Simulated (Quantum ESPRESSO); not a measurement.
# Projected density-of-states run of LiAu (part 1 of 3)

- system: LiAu (4 atoms in the cell)
- method: Kohn-Sham DFT of a periodic cell, LDA with D2, PseudoDojo 0.5 SR PBE standard, no spin polarisation (Quantum ESPRESSO 7.5)

The structure derives from a Materials Project entry.

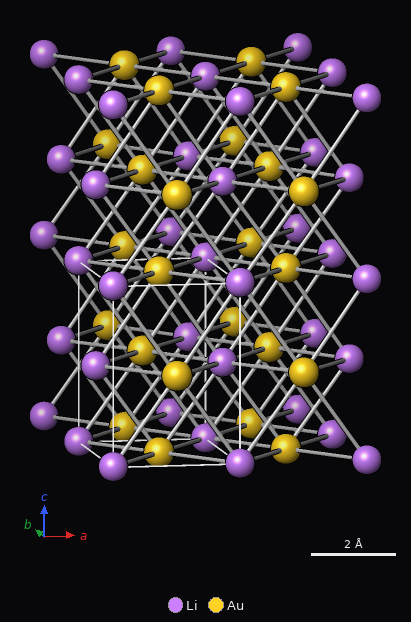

Fig. 1: The input geometry (ball-and-stick view of the cell of the calculation, repeated 2 × 2 × 2, seen slightly off an axis). An atom can appear more than once, as a periodic image.

## Input file
```
&CONTROL
  calculation = 'scf'
  prefix = 'pwscf'
  outdir = './tmp'
  pseudo_dir = './pseudo'
  tprnfor = .true.
  tstress = .true.
  disk_io = 'low'
/
&SYSTEM
  ibrav = 0
  nat = 4
  ntyp = 2
  ecutwfc = 76
  nbnd = 31
  input_dft = 'pz'
  occupations = 'smearing'
  smearing = 'mv'
  degauss = 0.00367493
  vdw_corr = 'grimme-d2'
/
&ELECTRONS
  conv_thr = 8d-10
  electron_maxstep = 120
  mixing_beta = 0.5
/
ATOMIC_SPECIES
Li     6.9400 Li.upf
Au   196.9666 Au.upf
CELL_PARAMETERS angstrom
  -3.0839482400    0.0000000000    0.0000000000
   0.0000000000    3.0839482400    3.0839482400
   0.0000000000    3.0839482400   -3.0839482400
ATOMIC_POSITIONS angstrom
Li    -0.0062031768    0.0304167039    0.0078180863
Li    -3.0814944041    3.0692959702    0.0268157935
Au    -1.5275354444    1.5325259820    1.4949575712
Au    -1.5526634855    1.5356578239   -1.5295914510
K_POINTS automatic
6 4 4 0 0 0
```

## File pp_density.in
```
&INPUTPP
  prefix = 'pwscf'
  outdir = './tmp'
  filplot = 'density.dat'
  plot_num = 0
/
&PLOT
  nfile = 1
  filepp(1) = 'density.dat'
  iflag = 3
  output_format = 6
  fileout = 'density.cube'
/
```

## File pp_potential.in
```
&INPUTPP
  prefix = 'pwscf'
  outdir = './tmp'
  filplot = 'potential.dat'
  plot_num = 11
/
&PLOT
  nfile = 1
  filepp(1) = 'potential.dat'
  iflag = 3
  output_format = 6
  fileout = 'potential.cube'
/
```

## File pp_elf.in
```
&INPUTPP
  prefix = 'pwscf'
  outdir = './tmp'
  filplot = 'elf.dat'
  plot_num = 8
/
&PLOT
  nfile = 1
  filepp(1) = 'elf.dat'
  iflag = 3
  output_format = 6
  fileout = 'elf.cube'
/
```

## File nscf.in
```
&CONTROL
  calculation = 'nscf'
  prefix = 'pwscf'
  outdir = './tmp'
  pseudo_dir = './pseudo'
  disk_io = 'low'
/
&SYSTEM
  ibrav = 0
  nat = 4
  ntyp = 2
  ecutwfc = 76
  nbnd = 31
  input_dft = 'pz'
  occupations = 'tetrahedra_opt'
  vdw_corr = 'grimme-d2'
/
&ELECTRONS
  conv_thr = 1d-08
  electron_maxstep = 120
  mixing_beta = 0.5
/
ATOMIC_SPECIES
Li     6.9400 Li.upf
Au   196.9666 Au.upf
CELL_PARAMETERS angstrom
  -3.0839482400    0.0000000000    0.0000000000
   0.0000000000    3.0839482400    3.0839482400
   0.0000000000    3.0839482400   -3.0839482400
ATOMIC_POSITIONS angstrom
Li    -0.0062031768    0.0304167039    0.0078180863
Li    -3.0814944041    3.0692959702    0.0268157935
Au    -1.5275354444    1.5325259820    1.4949575712
Au    -1.5526634855    1.5356578239   -1.5295914510
K_POINTS automatic
9 6 6 0 0 0
```

## File projwfc.in
```
&PROJWFC
  prefix = 'pwscf'
  outdir = './tmp'
  filpdos = 'p'
  Emin = -2
  Emax = 23
  DeltaE = 0.05
/
```

Command:
```bash
OMP_NUM_THREADS=1 pw.x -in pw.in > pw.out
OMP_NUM_THREADS=1 pp.x -in pp_density.in > pp_density.out
OMP_NUM_THREADS=1 pp.x -in pp_potential.in > pp_potential.out
OMP_NUM_THREADS=1 pp.x -in pp_elf.in > pp_elf.out
OMP_NUM_THREADS=1 pw.x -in nscf.in > nscf.out
OMP_NUM_THREADS=1 projwfc.x -in projwfc.in > projwfc.out
```

## Log
```
This program is part of the open-source Quantum ESPRESSO suite
     for quantum simulation of materials; please cite
         "P. Giannozzi et al., J. Phys.:Condens. Matter 21 395502 (2009);
         "P. Giannozzi et al., J. Phys.:Condens. Matter 29 465901 (2017);
         "P. Giannozzi et al., J. Chem. Phys. 152 154105 (2020);
          URL
     in publications or presentations arising from this work. More details at

     IMPORTANT: XC functional enforced from input :
     Exchange-correlation= PZ
                           (   1   1   0   0   0   0   0)
     Any further DFT definition will be discarded
     Please, verify this is what you really want

     G-vector sticks info
     --------------------
     sticks:   dense  smooth     PW     G-vecs:    dense   smooth      PW
     Sum        1161    1161    349                35553    35553    5729

     Using Slab Decomposition

     bravais-lattice index     =            0
     lattice parameter (alat)  =       5.8278  a.u.
     unit-cell volume          =     395.8657 (a.u.)^3
     number of atoms/cell      =            4
     number of atomic types    =            2
     number of electrons       =        44.00
     number of Kohn-Sham states=           31
     kinetic-energy cutoff     =      76.0000  Ry
     charge density cutoff     =     304.0000  Ry
     scf convergence threshold =      8.0E-10
     mixing beta               =       0.5000
     number of iterations used =            8  plain     mixing
     Exchange-correlation= PZ
                           (   1   1   0   0   0   0   0)

     celldm(1)=   5.827818  celldm(2)=   0.000000  celldm(3)=   0.000000
     celldm(4)=   0.000000  celldm(5)=   0.000000  celldm(6)=   0.000000

     crystal axes: (cart. coord. in units of alat)
               a(1) = (  -1.000000   0.000000   0.000000 )
               a(2) = (   0.000000   1.000000   1.000000 )
               a(3) = (   0.000000   1.000000  -1.000000 )

     reciprocal axes: (cart. coord. in units 2 pi/alat)
               b(1) = ( -1.000000  0.000000  0.000000 )
               b(2) = (  0.000000  0.500000  0.500000 )
               b(3) = (  0.000000  0.500000 -0.500000 )

     PseudoPot. # 1 for Li read from file:
     Li.upf
     Pseudo is Norm-conserving, Zval =  3.0
     Generated using ONCVPSP code by D. R. Hamann
     Using radial grid of 1944 points,  4 beta functions with:
                l(1) =   0
                l(2) =   0
                l(3) =   1
                l(4) =   1

     PseudoPot. # 2 for Au read from file:
     Au.upf
     Pseudo is Norm-conserving + core correction, Zval = 19.0
     Generated using ONCVPSP code by D. R. Hamann
     Using radial grid of 1356 points,  7 beta functions with:
                l(1) =   0
                l(2) =   0
                l(3) =   1
                l(4) =   1
                l(5) =   2
                l(6) =   2
                l(7) =   3

     atomic species   valence    mass     pseudopotential
     Li                3.00     6.94000     Li( 1.00)
     Au               19.00   196.96660     Au( 1.00)

     No symmetry found

   Cartesian axes

     site n.     atom                  positions (alat units)
         1        Li     tau(   1) = (  -0.0020114   0.0098629   0.0025351  )
         2        Li     tau(   2) = (  -0.9992043   0.9952489   0.0086953  )
         3        Au     tau(   3) = (  -0.4953181   0.4969364   0.4847544  )
         4        Au     tau(   4) = (  -0.5034661   0.4979519  -0.4959848  )

     -------------------------------------------------
     Parameters for Dispersion (Grimme-D2) Correction:
     -------------------------------------------------
       atom      VdW radius       C_6

        Li         1.559         55.853
        Au         3.349       2818.308

     number of k points=    52  Marzari-Vanderbilt smearing, width (Ry)=  0.0037
                       cart. coord. in units 2pi/alat
        k(    1) = (   0.0000000   0.0000000   0.0000000), wk =   0.0208333
        k(    2) = (   0.0000000   0.1250000  -0.1250000), wk =   0.0416667
        k(    3) = (   0.0000000  -0.2500000   0.2500000), wk =   0.0208333
        k(    4) = (   0.0000000   0.2500000   0.0000000), wk =   0.0416667
        k(    5) = (   0.0000000  -0.1250000   0.3750000), wk =   0.0416667
        k(    6) = (  -0.0000000  -0.5000000   0.0000000), wk =   0.0208333
        k(    7) = (  -0.1666667   0.0000000   0.0000000), wk =   0.0416667
        k(    8) = (  -0.1666667   0.1250000  -0.1250000), wk =   0.0416667
        k(    9) = (  -0.1666667  -0.2500000   0.2500000), wk =   0.0416667
        k(   10) = (  -0.1666667   0.2500000   0.0000000), wk =   0.0416667
        k(   11) = (  -0.1666667  -0.1250000   0.3750000), wk =   0.0416667
        k(   12) = (  -0.1666667  -0.5000000   0.0000000), wk =   0.0416667
        k(   13) = (  -0.3333333   0.0000000   0.0000000), wk =   0.0416667
        k(   14) = (  -0.3333333   0.1250000  -0.1250000), wk =   0.0416667
        k(   15) = (  -0.3333333  -0.2500000   0.2500000), wk =   0.0416667
        k(   16) = (  -0.3333333   0.2500000   0.0000000), wk =   0.0416667
        k(   17) = (  -0.3333333  -0.1250000   0.3750000), wk =   0.0416667
        k(   18) = (  -0.3333333  -0.5000000   0.0000000), wk =   0.0416667
        k(   19) = (   0.5000000   0.0000000   0.0000000), wk =   0.0208333
        k(   20) = (   0.5000000   0.1250000  -0.1250000), wk =   0.0416667
        k(   21) = (   0.5000000  -0.2500000   0.2500000), wk =   0.0208333
        k(   22) = (   0.5000000   0.2500000   0.0000000), wk =   0.0416667
        k(   23) = (   0.5000000  -0.1250000   0.3750000), wk =   0.0416667
        k(   24) = (   0.5000000  -0.5000000   0.0000000), wk =   0.0208333
        k(   25) = (   0.0000000  -0.1250000  -0.1250000), wk =   0.0416667
        k(   26) = (   0.0000000   0.2500000   0.2500000), wk =   0.0208333
        k(   27) = (   0.0000000   0.0000000   0.2500000), wk =   0.0416667
        k(   28) = (   0.0000000   0.1250000   0.3750000), wk =   0.0416667
        k(   29) = (   0.1666667  -0.1250000  -0.1250000), wk =   0.0416667
        k(   30) = (   0.1666667   0.1250000   0.1250000), wk =   0.0416667
        k(   31) = (  -0.1666667  -0.1250000   0.1250000), wk =   0.0416667
        k(   32) = (   0.1666667   0.2500000   0.2500000), wk =   0.0416667
        k(   33) = (   0.1666667   0.2500000   0.0000000), wk =   0.0416667
        k(   34) = (   0.1666667   0.0000000   0.2500000), wk =   0.0416667
        k(   35) = (   0.1666667   0.0000000  -0.2500000), wk =   0.0416667
        k(   36) = (   0.1666667   0.1250000   0.3750000), wk =   0.0416667
        k(   37) = (   0.1666667  -0.1250000  -0.3750000), wk =   0.0416667
        k(   38) = (  -0.1666667   0.1250000  -0.3750000), wk =   0.0416667
        k(   39) = (   0.3333333  -0.1250000  -0.1250000), wk =   0.0416667
        k(   40) = (   0.3333333   0.1250000   0.1250000), wk =   0.0416667
        k(   41) = (  -0.3333333  -0.1250000   0.1250000), wk =   0.0416667
        k(   42) = (   0.3333333   0.2500000   0.2500000), wk =   0.0416667
        k(   43) = (   0.3333333   0.2500000   0.0000000), wk =   0.0416667
        k(   44) = (   0.3333333   0.0000000   0.2500000), wk =   0.0416667
        k(   45) = (   0.3333333   0.0000000  -0.2500000), wk =   0.0416667
        k(   46) = (   0.3333333   0.1250000   0.3750000), wk =   0.0416667
        k(   47) = (   0.3333333  -0.1250000  -0.3750000), wk =   0.0416667
        k(   48) = (  -0.3333333   0.1250000  -0.3750000), wk =   0.0416667
        k(   49) = (  -0.5000000  -0.1250000  -0.1250000), wk =   0.0416667
        k(   50) = (  -0.5000000   0.2500000   0.2500000), wk =   0.0208333
        k(   51) = (  -0.5000000   0.0000000   0.2500000), wk =   0.0416667
        k(   52) = (  -0.5000000   0.1250000   0.3750000), wk =   0.0416667

     Dense  grid:    35553 G-vectors     FFT dimensions: (  36,  45,  45)

     Initial potential from superposition of free atoms

     starting charge      43.9907, renormalised to      44.0000
     Starting wfcs are   24 randomized atomic wfcs +    7 random wfcs

     Self-consistent Calculation

     iteration #  1     ecut=    76.00 Ry     beta= 0.50
     Davidson diagonalization with overlap
     ethr =  1.00E-02,  avg # of iterations =  4.8

     total energy              =    -620.63269709 Ry
     estimated scf accuracy    <       0.62111357 Ry

     iteration #  2     ecut=    76.00 Ry     beta= 0.50
     Davidson diagonalization with overlap
     ethr =  1.41E-03,  avg # of iterations =  2.2

     total energy              =    -620.84994835 Ry
     estimated scf accuracy    <       0.21653533 Ry

     iteration #  3     ecut=    76.00 Ry     beta= 0.50
     Davidson diagonalization with overlap
     ethr =  4.92E-04,  avg # of iterations =  2.2

     total energy              =    -620.88267110 Ry
     estimated scf accuracy    <       0.00271280 Ry

     iteration #  4     ecut=    76.00 Ry     beta= 0.50
     Davidson diagonalization with overlap
     ethr =  6.17E-06,  avg # of iterations =  6.3

     total energy              =    -620.88362510 Ry
     estimated scf accuracy    <       0.00095965 Ry

     iteration #  5     ecut=    76.00 Ry     beta= 0.50
     Davidson diagonalization with overlap
     ethr =  2.18E-06,  avg # of iterations =  2.5

     total energy              =    -620.88380545 Ry
     estimated scf accuracy    <       0.00000793 Ry

     iteration #  6     ecut=    76.00 Ry     beta= 0.50
     Davidson diagonalization with overlap
     ethr =  1.80E-08,  avg # of iterations =  2.0

     total energy              =    -620.88380508 Ry
     estimated scf accuracy    <       0.00001018 Ry

     iteration #  7     ecut=    76.00 Ry     beta= 0.50
     Davidson diagonalization with overlap
     ethr =  1.80E-08,  avg # of iterations =  1.2

     total energy              =    -620.88380533 Ry
     estimated scf accuracy    <       0.00000157 Ry

     iteration #  8     ecut=    76.00 Ry     beta= 0.50
     Davidson diagonalization with overlap
     ethr =  3.57E-09,  avg # of iterations =  2.2

     total energy              =    -620.88380567 Ry
     estimated scf accuracy    <       0.00000003 Ry

     iteration #  9     ecut=    76.00 Ry     beta= 0.50
     Davidson diagonalization with overlap
     ethr =  6.33E-11,  avg # of iterations =  2.0

     total energy              =    -620.88380566 Ry
     estimated scf accuracy    <       0.00000004 Ry

     iteration # 10     ecut=    76.00 Ry     beta= 0.50
     Davidson diagonalization with overlap
     ethr =  6.33E-11,  avg # of iterations =  2.0

     total energy              =    -620.88380567 Ry
     estimated scf accuracy    <          1.3E-09 Ry

     iteration # 11     ecut=    76.00 Ry     beta= 0.50
     Davidson diagonalization with overlap
     ethr =  2.93E-12,  avg # of iterations =  1.1

     End of self-consistent calculation

          k = 0.0000 0.0000 0.0000 (  4397 PWs)   bands (ev):

   -92.6998 -92.6960 -44.1232 -44.1198 -44.0736 -44.0721 -44.0533 -44.0446
   -31.7437 -31.7285   5.0487   7.2585   7.2648   7.2862   7.5929   8.9334
     8.9417   9.6350   9.6437   9.6479  10.4208  12.6174  12.6240  14.2806
    19.6617  19.6643  19.6799  21.4764  24.5621  26.2941  26.3370

          k = 0.0000 0.1250-0.1250 (  4417 PWs)   bands (ev):

   -92.6996 -92.6963 -44.1167 -44.1130 -44.0804 -44.0792 -44.0523 -44.0457
   -31.7410 -31.7302   5.5198   7.3695   7.4338   7.5091   7.5751   8.9855
     9.0349   9.2976   9.4781   9.4843   9.5412  10.3119  13.9271  16.7555
    18.4208  19.2930  20.5383  21.8147  24.5633  26.2013  27.6465

          k = 0.0000-0.2500 0.2500 (  4426 PWs)   bands (ev):

   -92.6992 -92.6966 -44.1053 -44.0980 -44.0946 -44.0919 -44.0507 -44.0472
   -31.7361 -31.7341   6.5888   6.6728   7.8996   7.9607   8.1981   8.3358
     8.7017   8.7884   9.1439   9.1813   9.2657   9.3256  16.0146  16.2628
    18.5229  18.5670  22.6251  22.8518  23.7881  24.1716  28.4168

          k = 0.0000 0.2500 0.0000 (  4418 PWs)   bands (ev):
```

The Quantum ESPRESSO run behind this (4 atoms in its input) took 1.7 min on one thread of AMD EPYC 9R45 (Zen 5). The host was shared, so the time is rough.
